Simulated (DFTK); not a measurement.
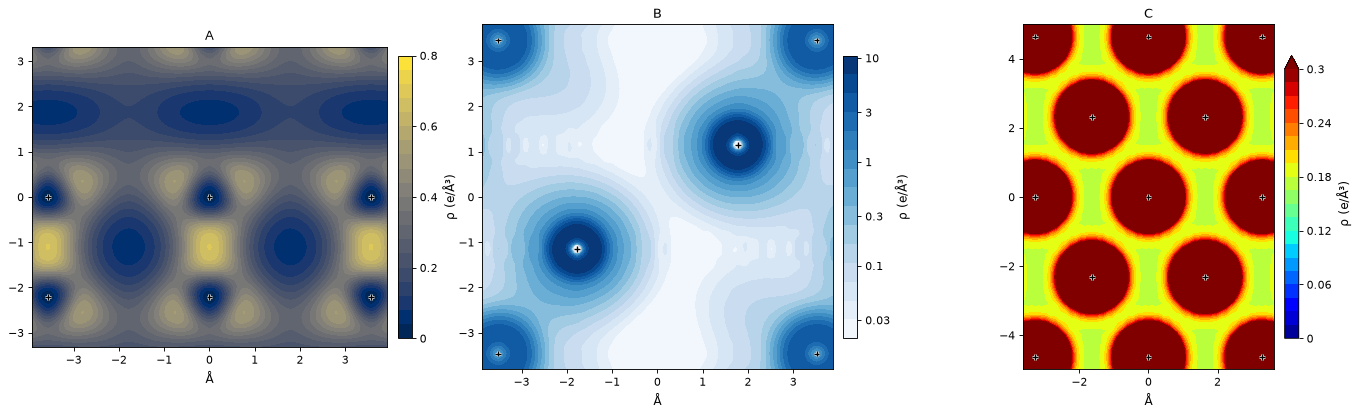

The valence pseudo-density of 3 systems, each on a plane through atoms (crosses mark nuclei in the plane).

All numbers below come from Kohn-Sham DFT of a periodic cell, PBE, dojo.nc.sr.PBE.v0_4_1.standard.upf (DFTK).

System 1: Si, the (010) plane of the conventional cell. Space group P6₃/mmc; a structure from a database of computed crystals, not necessarily the ambient phase; computed pressure about 30 GPa in this cell.

```yaml
crystal:
  lattice:
    - [3.57256, 0.00000, 0.00000]
    - [-1.78628, 3.09392, 0.00000]
    - [0.00000, 0.00000, 5.94607]
  atoms:
    - { symbol: Si, position: [0.66667, 0.33333, 0.93566] }
    - { symbol: Si, position: [0.33333, 0.66667, 0.43566] }
    - { symbol: Si, position: [0.66667, 0.33333, 0.56434] }
    - { symbol: Si, position: [0.33333, 0.66667, 0.06434] }
```

System 2: Ti, the (101) plane of the conventional cell. Space group Im-3m; computed pressure about −3 GPa in this cell.

System 3: HfTe2, the (110) plane of the conventional cell. Space group P-3m1; a structure from a database of computed crystals, not necessarily the ambient phase.

```
Hf Te
1.0
     3.99240    0.00000    0.00000
    -1.99620    3.45752    0.00000
     0.00000    0.00000    7.03236
Hf Te
1 2
Direct
  0.00000 0.00000 0.00000
  0.66667 0.33333 0.75270
  0.33333 0.66667 0.24730
```

Q: Which map belongs to which system?

A: Panel A is system 1, Si: the plane holds Si. Si–Si (2.21 Å): ρ at the midpoint is about 0.68 e/Å³. Panel B is system 3, HfTe2: the plane holds Hf and Te. Hf–Te (2.89 Å): ρ is about 0.35 e/Å³ halfway. Panel C is system 2, Ti: the plane holds Ti. Ti–Ti (2.84 Å): the density is about 0.19 e/Å³ at the midpoint.

Wall times: PBE cell relaxation (4 atoms), 3.4 min; PBE single point (2 runs), 3 to 5.8 min each. They ran on one thread of AMD EPYC 7571 or Intel Xeon 6975P-C (Granite Rapids). Launch command: `julia --threads=1 run.jl`. This isn't a like-for-like benchmark. The hosts were shared with other jobs, which can slow a run.
